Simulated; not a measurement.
## IrO2: geometry relaxation (part 1 of 2)

System: IrO2 (P4₂/mnm, 6 atoms in the cell).
Method: DFT PBE, spin-orbit coupling, plane waves, PAW.

The structure derives from an entry of the Crystallography Open Database. Figures and captions count atoms from 1; the log counts them from 0 in places.

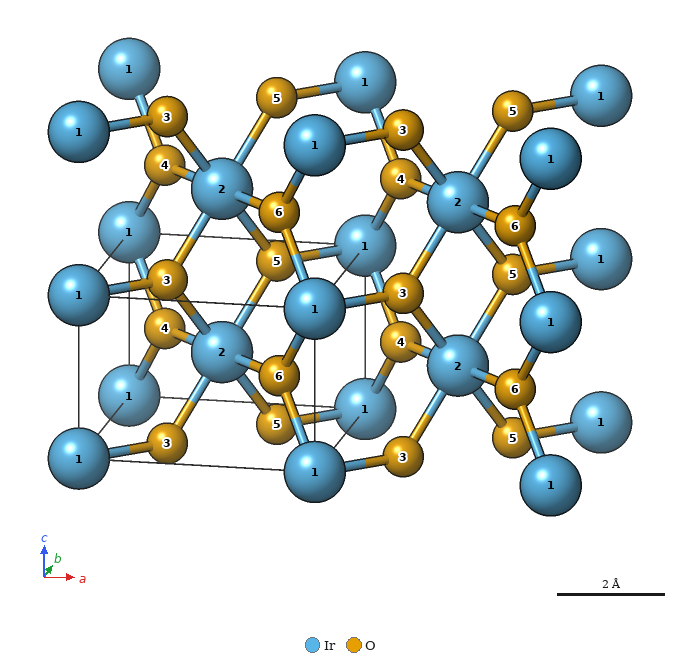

Fig. 1: The starting structure (ball-and-stick view of the cell of the calculation, repeated 2 × 1 × 2, seen slightly off an axis; atoms are numbered from 1 in the order of the input). An atom can appear more than once, as a periodic image. Near neighbours in the periodic cell (some may lie outside the picture): Ir has 6 O at 1.98 to 2.01 Å; O has 3 Ir at 1.98 to 2.01 Å.

The input
```yaml
crystal:
  lattice:
    - [4.5276027016, 0.0, 0.0]
    - [0.0, 4.5276027016, 0.0]
    - [0.0, 0.0, 3.1803624423]
  atoms:
    - { symbol: Ir, position: [0.0, 0.0, 0.0], spin: 1.0, spin_axis: [0.0, 0.0, 1.0] }
    - { symbol: Ir, position: [0.5, 0.5, 0.5], spin: 1.0, spin_axis: [0.0, 0.0, 1.0] }
    - { symbol: O, position: [0.3086238984, 0.3086238984, 0.0] }
    - { symbol: O, position: [0.1913761016, 0.8086238984, 0.5] }
    - { symbol: O, position: [0.6913761016, 0.6913761016, 0.0] }
    - { symbol: O, position: [0.8086238984, 0.1913761016, 0.5] }
basis:
  ecutwfc: 420
  ecutrho_ratio: 4
kpoints:
  mp_grid: { grid: [6, 6, 10] }
hamiltonian:
  xc: pbe
scf:
  occupations: { method: gaussian, width: 0.05 }
output:
  forces: true
  stress: true
  eigenvalues: true
  populations: true
magnetization:
  noncollinear: true
  spin_orbit: true
relax:
  f_tol: 0.02
  max_steps: 40
  cell: { stress_tol: 0.2, fix: [volume] }
```

Machine: 4 threads of Arm Neoverse V2, 24 GiB of memory available, shared host.

Run as:
```bash
dft run input.yaml --threads 4 --pin off --max-ram 7168MiB --backend cpu --events-out ev --progress --plain --runs-dir out
```

What the program printed
```
Engine: dft, aarch64-unknown-linux-gnu
Pseudopotentials: kind: paw_fr
Pseudopotential: Ir, paw_fr, valence charge 17, recommended cutoff 420 eV (normal), Ir.paw#standard-fr
Pseudopotential: O, paw_fr, valence charge 6, recommended cutoff 420 eV (normal), O.paw#standard-fr
Functional definition: PBE
  parameter kappa = 0.804
  parameter beta = 0.06672455060314922
  exchange = pbe_x(kappa = kappa, mu = beta*pi^2/3)
  correlation = pbe_c(beta = beta)
Crystal: 6 atoms, lattice volume = 65.195 Å³
Basis set: ecut = 420 eV, 1251 PW (Γ), exchange–correlation on 64×64×48 points (8 copies of the dense FFT grid, shifted against one another)
Bands: 70, of which v1, the nominal top of the filled ones, is band 58 counted from 1 (57 counted from 0)
Symmetry: 8 space group operations + 8 with time reversal
Magnetic group: BNS 136.501 (UNI 1161), of the structure as read, at distance tolerance 4.0e-5 Å
k-points: 60 of 360 (time reversal used)
Projection manifold: j_resolved (fully-relativistic pseudo-atomic orbitals)
Non-local potential: Ir, projectors of the file, l = 0: 3, l = 1: 4, l = 2: 4, l = 3: 2
Non-local potential: O, projectors of the file, l = 0: 2, l = 1: 4, l = 2: 2
PAW form: soft (Blöchl's): semilocal exchange-correlation on the pseudo side does not see the compensation charge
PAW one-centre angular grid: Ir, 590 points (default); XC on 64 Gauss nodes
PAW one-centre angular grid: O, 110 points (default); XC on 64 Gauss nodes
Initial density: superposition of atomic densities (chi_scale 0.1, normalization cell, long waves kept (reshape's long-wave potential 0.00 eV rms))
Starting moments: Σ|m| = 2 μB on 2 of 6 sites
Initial wavefunctions: pseudopotential atomic-orbital guess
Functional: x = pbe(κ = 0.804, μ = 0.2195149727645171), c = pbe(β = 0.06672455060314922)
SCF iter   1: F=—  HF=-26199.230322 eV  |F-HF|=—  |Δ(HF+E_count)|=         —  Δρ=9.03e-2  dr2=1.87e0  dr2_m=6.58e-1  ethr=3.10e-3  |M|=5.09e-1 ∫|m|=5.88e-1 μB  |m|>n=0.0e0 m-floor=0.0e0 τ_xc=0.0e0 mc-row=0.0e0  β_m=0.30  ⟨swp⟩=6.4  Hψ=18104  notcnv=0  defer=43
preconditioner: auto → Kerker (q_TF=auto, 2.676 Å⁻¹)  [metal: Δε(μ)=0.019 eV  Ē_g=10.777 eV  σ=0.050 eV  W_gap=0.20  n_scr=18 (ndim 8)  ℏωp=29.8 eV  f_vac=0.000  D(μ)=3.87/eV (n_scr^D=38)]
spin=Noncollinear: Kerker preconditioning applied to the charge; magnetization (m_x, m_y, m_z) channels mix plain (no charge-response kernel on spin).
SCF iter   2: F=—  HF=-26199.155405 eV  |F-HF|=—  |Δ(HF+E_count)|=   7.49e-2  Δρ=6.49e-2  dr2=8.95e-1  dr2_m=3.57e-1  ethr=3.10e-3  |M|=4.39e-1 ∫|m|=5.00e-1 μB  |m|>n=0.0e0 m-floor=0.0e0 τ_xc=1.3e-3 mc-row=0.0e0  β_m=0.30  ⟨swp⟩=2.0  Hψ=5228  notcnv=0  defer=125
SCF iter   3: F=—  HF=-26199.122270 eV  |F-HF|=—  |Δ(HF+E_count)|=   3.31e-2  Δρ=3.61e-2  dr2=1.07e-1  dr2_m=1.95e-1  ethr=1.54e-3  |M|=3.78e-1 ∫|m|=4.26e-1 μB  |m|>n=0.0e0 m-floor=0.0e0 τ_xc=1.6e-3 mc-row=0.0e0  β_m=0.30  ⟨swp⟩=2.5  Hψ=7084  notcnv=0  defer=225
SCF iter   4: F=—  HF=-26199.158200 eV  |F-HF|=—  |Δ(HF+E_count)|=   3.59e-2  Δρ=2.76e-2  dr2=1.91e-2  dr2_m=1.14e-1  ethr=1.85e-4  |M|=3.05e-1 ∫|m|=3.45e-1 μB  |m|>n=0.0e0 m-floor=0.0e0 τ_xc=1.4e-3 mc-row=0.0e0  β_m=0.30  ⟨swp⟩=2.6  Hψ=7161  notcnv=0  defer=254
SCF iter   5: F=—  HF=-26199.179373 eV  |F-HF|=—  |Δ(HF+E_count)|=   2.12e-2  Δρ=2.10e-2  dr2=9.02e-3  dr2_m=6.62e-2  ethr=3.29e-5  |M|=2.53e-1 ∫|m|=2.85e-1 μB  |m|>n=0.0e0 m-floor=0.0e0 τ_xc=1.2e-3 mc-row=0.0e0  β_m=0.30  ⟨swp⟩=1.0  Hψ=3946  notcnv=0  defer=254
SCF iter   6: F=—  HF=-26199.194097 eV  |F-HF|=—  |Δ(HF+E_count)|=   1.47e-2  Δρ=1.61e-2  dr2=1.56e-3  dr2_m=3.88e-2  ethr=1.56e-5  |M|=2.11e-1 ∫|m|=2.38e-1 μB  |m|>n=0.0e0 m-floor=0.0e0 τ_xc=9.0e-4 mc-row=0.0e0  β_m=0.30  ⟨swp⟩=2.1  Hψ=6475  notcnv=0  defer=254
SCF iter   7: F=—  HF=-26199.200758 eV  |F-HF|=—  |Δ(HF+E_count)|=   6.66e-3  Δρ=1.25e-2  dr2=2.16e-4  dr2_m=2.32e-2  ethr=2.69e-6  |M|=1.77e-1 ∫|m|=1.99e-1 μB  |m|>n=0.0e0 m-floor=0.0e0 τ_xc=6.7e-4 mc-row=0.0e0  β_m=0.30  ⟨swp⟩=2.0  Hψ=6235  notcnv=0  defer=254
Mixer restart at iter 7: flushing history
spin-set hold released at iteration 7 (site moments contracting): the magnetisation degrees of freedom join the quasi-Newton model from the next iteration; the mixer history was flushed
SCF iter   8: F=—  HF=-26199.204491 eV  |F-HF|=—  |Δ(HF+E_count)|=   3.73e-3  Δρ=9.71e-3  dr2=1.40e-4  dr2_m=1.41e-2  ethr=3.72e-7  |M|=1.49e-1 ∫|m|=1.67e-1 μB  |m|>n=0.0e0 m-floor=0.0e0 τ_xc=4.9e-4 mc-row=0.0e0  β_m=0.63  ⟨swp⟩=2.0  Hψ=5994  notcnv=0  defer=254
SCF iter   9: F=—  HF=-26199.211212 eV  |F-HF|=—  |Δ(HF+E_count)|=   6.72e-3  Δρ=1.48e-3  dr2=2.44e-5  dr2_m=3.35e-4  ethr=2.42e-7  |M|=4.29e-2 ∫|m|=4.73e-2 μB  |m|>n=0.0e0 m-floor=0.0e0 τ_xc=3.2e-5 mc-row=0.0e0  β_m=0.82  ⟨swp⟩=3.1  Hψ=8523  notcnv=0  defer=254
SCF iter  10: F=—  HF=-26199.211570 eV  |F-HF|=—  |Δ(HF+E_count)|=   3.58e-4  Δρ=5.51e-4  dr2=2.27e-5  dr2_m=4.60e-5  ethr=4.20e-8  |M|=1.52e-2 ∫|m|=1.68e-2 μB  |m|>n=0.0e0 m-floor=0.0e0 τ_xc=3.4e-6 mc-row=0.0e0  β_m=0.91  ⟨swp⟩=3.0  Hψ=8019  notcnv=0  defer=254
SCF iter  11: F=—  HF=-26199.211562 eV  |F-HF|=—  |Δ(HF+E_count)|=   8.00e-6  Δρ=2.65e-4  dr2=3.91e-5  dr2_m=2.79e-6  ethr=3.91e-8  |M|=2.47e-3 ∫|m|=3.12e-3 μB  |m|>n=0.0e0 m-floor=0.0e0 τ_xc=1.5e-7 mc-row=0.0e0  β_m=0.78  ⟨swp⟩=2.0  Hψ=7437  notcnv=0  defer=254
SCF iter  12: F=—  HF=-26199.211556 eV  |F-HF|=—  |Δ(HF+E_count)|=   6.69e-6  Δρ=7.42e-5  dr2=3.69e-7  dr2_m=8.78e-7  ethr=3.91e-8  |M|=2.80e-5 ∫|m|=1.00e-3 μB  |m|>n=0.0e0 m-floor=0.0e0 τ_xc=8.6e-8 mc-row=0.0e0  β_m=0.89  ⟨swp⟩=2.0  Hψ=6464  notcnv=0  defer=254
SCF iter  13: F=—  HF=-26199.211556 eV  |F-HF|=—  |Δ(HF+E_count)|=   5.24e-7  Δρ=6.64e-6  dr2=1.06e-8  dr2_m=7.22e-9  ethr=1.72e-10  |M|=1.08e-4 ∫|m|=1.51e-4 μB  |m|>n=0.0e0 m-floor=0.0e0 τ_xc=1.5e-9 mc-row=0.0e0  β_m=0.95  ⟨swp⟩=10.8  Hψ=18859  notcnv=0
iter 14 did not close the SCF: its close was put off until two iterations running show no level that it waits for move by more than its bar (scf_convergence_deferred on its scf_iter line)
SCF iter  14: F=-26199.211556 eV  HF=-26199.211556 eV  |F-HF|=1.45e-9  |Δ(HF+E_count)|=   1.21e-8  Δρ=1.59e-6  dr2=2.68e-9  dr2_m=2.31e-11  ethr=1.83e-11  |M|=6.85e-6 ∫|m|=8.84e-6 μB  |m|>n=0.0e0 m-floor=0.0e0 τ_xc=6.8e-13 mc-row=0.0e0  β_m=0.97  ⟨swp⟩=3.1  Hψ=10112  notcnv=0
SCF iter  15: F=-26199.211556 eV  HF=-26199.211556 eV  |F-HF|=1.38e-10  |Δ(HF+E_count)|=   1.74e-9  Δρ=5.84e-7  dr2=3.11e-10  dr2_m=1.53e-11  ethr=4.62e-12  |M|=5.51e-6 ∫|m|=6.98e-6 μB  |m|>n=0.0e0 m-floor=0.0e0 τ_xc=1.7e-13 mc-row=0.0e0  ⟨swp⟩=1.0  Hψ=10301  notcnv=0
WARN: the starting moments were not kept: the SCF closed with an absolute magnetisation of 6.9e-6 μB, where they sum to 2 μB in size (2 sites). That is at most 0.1 of that sum. Measured as dr2_m measures the in/out step, that magnetisation stands 1.0e-11 eV from none, at or under the dr2_threshold of 1.0e-7 eV: it is no larger than a step whose dr2_m would equal this threshold. The system may hold no moment; this SCF shows only that its start led to no more than that. To try another start: raise the starting moments (crystal.atoms[].spin, magnetization.per_species, magnetization.initial_magnetization, or on a non-collinear deck that types none of these the spinor_matrix: blocks that start its atoms; where the total moment is fixed, keep their sum and leave initial_magnetization as it is; typed ones take the place of any that the run laid by itself, positive ones on a crystal's lanthanoids without a Hubbard term where scf.initial_density.shell_occupations: [] is typed) or, if the notice of its spin-set hold's release reads "site moments contracting" or "site moments show no strong build", lengthen the hold (scf.mixing.spin_hold: { on: { confirm: 4 } }). Each may lead to a state that holds a moment. A second SCF, from the converged charge density, with the starting moments and any scf.initial_density.shell_occupations laid on it anew, would have followed, and was not run: the deck does not ask for one (magnetization.retry_lost_moments is false, the default). To let it run, set magnetization.retry_lost_moments: true and run the deck again, where that key's refused combinations let it; where memory then withholds it, that run's warning says so.
SCF 1 converged in 15 iterations: F = -26199.211556 eV  dr2 = 3.11e-10
  greatest PAW one-centre occupation: 1.000 electrons in one spin orbital (limit 2), on the Ir atom at site 1 (counted from 0), in its partial waves of l = 0
relax step   1: F+E_penalty+E_count = -26199.21155607 eV  Δ(F+E_penalty+E_count) = +0.000e0 eV  max|allowed force component| = 5.346e-2 eV/Å  Δτ_max = 0.0000 Å  P = +1.598 GPa  Ω = 65.195 Å³  fix = [volume]  reactions: volume +1.598 GPa  (15 SCF iters, dr2 threshold 1.00e-7 eV, accepted)
Projection manifold: j_resolved (fully-relativistic pseudo-atomic orbitals)
Initial density: handed on by an earlier stage of this run
Starting moments: Σ|m| = 2 μB on 2 of 6 sites; this step starts from the density that it was given
Initial wavefunctions: those handed on with the density
iter 1 solved again at ethr=8.68e-8 eV; its pass at ethr=3.10e-3 eV (dr2=5.03e-5 eV) is discarded
SCF iter   1: F=—  HF=-26199.211936 eV  |F-HF|=—  |Δ(HF+E_count)|=         —  Δρ=5.77e-4  dr2=6.61e-5  dr2_m=4.78e-7  ethr=8.68e-8  |M|=1.71e-4 ∫|m|=5.27e-4 μB  |m|>n=0.0e0 m-floor=0.0e0 τ_xc=2.7e-10 mc-row=0.0e0  β_m=0.30  ⟨swp⟩=2.8  Hψ=16308  notcnv=0
preconditioner: auto → Kerker (q_TF=auto, 2.676 Å⁻¹)  [metal: Δε(μ)=0.029 eV  Ē_g=10.967 eV  σ=0.050 eV  W_gap=0.30  n_scr=18 (ndim 8)  ℏωp=29.8 eV  f_vac=0.033  D(μ)=2.54/eV (n_scr^D=18)]
spin=Noncollinear: Kerker preconditioning applied to the charge; magnetization (m_x, m_y, m_z) channels mix plain (no charge-response kernel on spin).
SCF iter   2: F=—  HF=-26199.211931 eV  |F-HF|=—  |Δ(HF+E_count)|=   5.70e-6  Δρ=4.05e-4  dr2=3.22e-5  dr2_m=2.73e-7  ethr=8.68e-8  |M|=1.51e-4 ∫|m|=4.19e-4 μB  |m|>n=0.0e0 m-floor=0.0e0 τ_xc=1.2e-9 mc-row=0.0e0  β_m=0.63  ⟨swp⟩=1.0  Hψ=4200  notcnv=0
SCF iter   3: F=—  HF=-26199.211927 eV  |F-HF|=—  |Δ(HF+E_count)|=   3.51e-6  Δρ=4.92e-5  dr2=9.47e-7  dr2_m=7.02e-9  ethr=5.55e-8  |M|=7.74e-5 ∫|m|=1.20e-4 μB  |m|>n=0.0e0 m-floor=0.0e0 τ_xc=4.1e-10 mc-row=0.0e0  β_m=0.64  ⟨swp⟩=2.6  Hψ=7779  notcnv=0
iter 4 did not close the SCF: its close was put off for a magnetic moment that had not settled (scf_convergence_deferred on its scf_iter line)
SCF iter   4: F=-26199.211927 eV  HF=-26199.211927 eV  |F-HF|=3.16e-8  |Δ(HF+E_count)|=   4.38e-9  Δρ=2.06e-5  dr2=1.60e-7  dr2_m=1.71e-9  ethr=3.08e-10  |M|=5.51e-5 ∫|m|=7.43e-5 μB  |m|>n=0.0e0 m-floor=0.0e0 τ_xc=2.9e-11 mc-row=0.0e0  β_m=0.81  ⟨swp⟩=5.4  Hψ=15592  notcnv=0
iter 5 did not close the SCF: its close was put off for a magnetic moment that had not settled (scf_convergence_deferred on its scf_iter line)
SCF iter   5: F=-26199.211927 eV  HF=-26199.211927 eV  |F-HF|=6.07e-9  |Δ(HF+E_count)|=   4.97e-8  Δρ=4.88e-6  dr2=1.09e-8  dr2_m=1.32e-10  ethr=2.76e-10  |M|=2.38e-5 ∫|m|=2.68e-5 μB  |m|>n=0.0e0 m-floor=0.0e0 τ_xc=3.7e-12 mc-row=0.0e0  β_m=0.90  ⟨swp⟩=2.1  Hψ=14601  notcnv=0
SCF iter   6: F=-26199.211927 eV  HF=-26199.211927 eV  |F-HF|=6.37e-10  |Δ(HF+E_count)|=   7.10e-9  Δρ=1.11e-6  dr2=1.07e-9  dr2_m=1.81e-11  ethr=1.89e-11  |M|=8.96e-6 ∫|m|=9.99e-6 μB  |m|>n=0.0e0 m-floor=0.0e0 τ_xc=4.1e-13 mc-row=0.0e0  ⟨swp⟩=1.0  Hψ=11003  notcnv=0
the starting moments were not kept: the SCF closed with an absolute magnetisation of 9.9e-6 μB, where they sum to 2 μB in size (2 sites). That is at most 0.1 of that sum. Measured as dr2_m measures the in/out step, that magnetisation stands 2.1e-11 eV from none, at or under the dr2_threshold of 1.8e-7 eV: it is no larger than a step whose dr2_m would equal this threshold.
SCF 2 converged in 6 iterations: F = -26199.211927 eV  dr2 = 1.07e-9
  greatest PAW one-centre occupation: 1.000 electrons in one spin orbital (limit 2), on the Ir atom at site 0 (counted from 0), in its partial waves of l = 0
relax step   2: F+E_penalty+E_count = -26199.21192718 eV  Δ(F+E_penalty+E_count) = -3.711e-4 eV  max|allowed force component| = 1.319e-2 eV/Å  Δτ_max = 0.0026 Å  P = +1.641 GPa  Ω = 65.195 Å³  energy of the carried Pulay correction = +2.388e-14 eV  fix = [volume]  reactions: volume +1.641 GPa  (6 SCF iters, dr2 threshold 1.79e-7 eV, accepted)
Projection manifold: j_resolved (fully-relativistic pseudo-atomic orbitals)
iter 1 solved again at ethr=3.73e-9 eV; its pass at ethr=3.10e-3 eV (dr2=2.16e-6 eV) is discarded
```

Time and hardware: the PBE fixed-volume relaxation with spin-orbit coupling behind this (6 atoms in its input) took 86 s of wall time on 4 threads of Arm Neoverse V2. The machine was shared, so the time is rough. The program was a development build.
